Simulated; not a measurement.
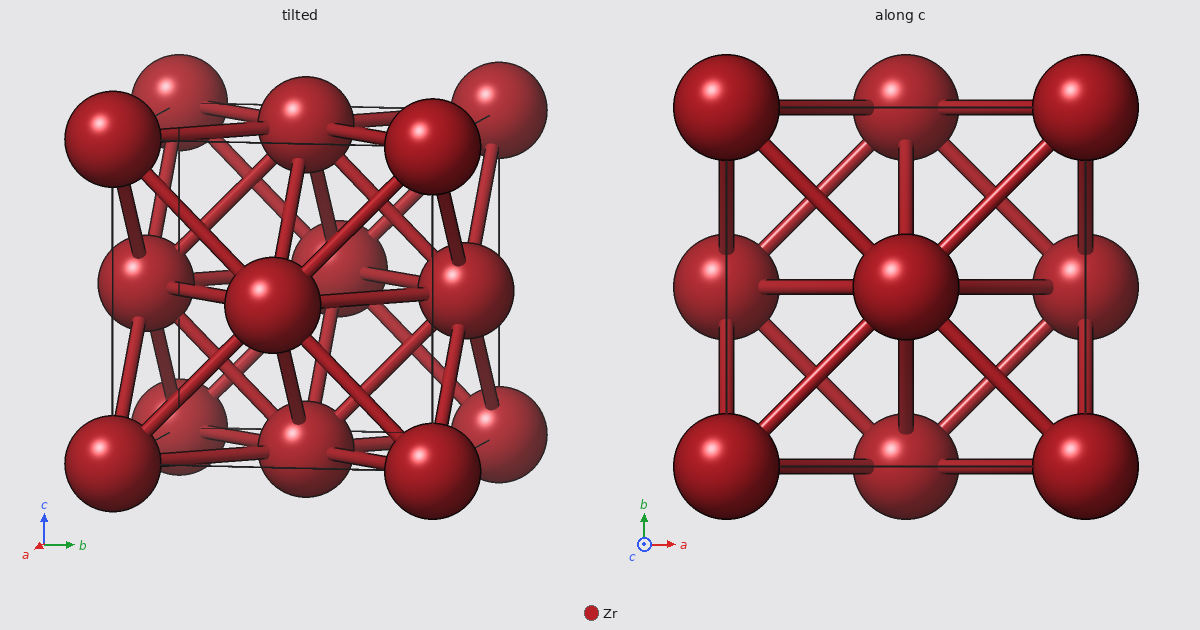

The figure gives a ball-and-stick picture of the atoms, viewed slightly off an axis and along the c axis. The conventional unit cell is outlined; an atom on or near a face, edge or corner is repeated at each equivalent position.

Zr, face-centred cubic (Cu type), space group Fm-3m (No. 225), a = 4.527 Å, b = 4.527 Å, c = 4.527 Å, α = 90.00°, β = 90.00°, γ = 90.00°. The cell started as a structure as deposited in the Crystallography Open Database. Earlier steps of the study may have refined or changed the cell and positions. It was run through an electronic-structure code as a DFT input.

This one geometry was computed with an electronic-structure code (DFT, plane waves, PAW) at four levels of theory: PBE, r2SCAN, LDA and PBE with spin-orbit coupling.

> Which level gives the highest pressure at this volume, and what does that say about its equilibrium volume?

Highest: r2SCAN (0.5 GPa), which points to the largest equilibrium volume. Lowest, with the smallest volume: LDA (-6.6 GPa). Levels within 0.5 GPa of each other can't be told apart.

> How does the band gap change with the level of theory?

All levels give a metal.

> Collect the results in a table.

| level | cutoff (eV) | k-mesh of the run's cell | gap (eV) | pressure (GPa) |
| --- | --- | --- | --- | --- |
| PBE | 420 | 16×16×16 | metal | 0.0 |
| r2SCAN | 500 | 16×16×16 | metal | 0.5 |
| LDA | 420 | 16×16×16 | metal | -6.6 |
| PBE with spin-orbit coupling | 420 | 16×16×16 | metal | 0.0 |

Gaps are taken on the k-mesh, the band path or extra points of each run.

Wall times: LDA single point, 8.5 s; PBE single point, 9.3 s; r2SCAN single point, 17 s; PBE single point with spin-orbit coupling, 20 s. They ran on one thread of Arm Neoverse V1. Launch command: `dft run input.yaml --threads 1 --pin off --max-ram 2560MiB --backend cpu --events-out ev --progress --plain --runs-dir out`. This isn't a like-for-like benchmark. The hosts were shared, and the program was a development build.
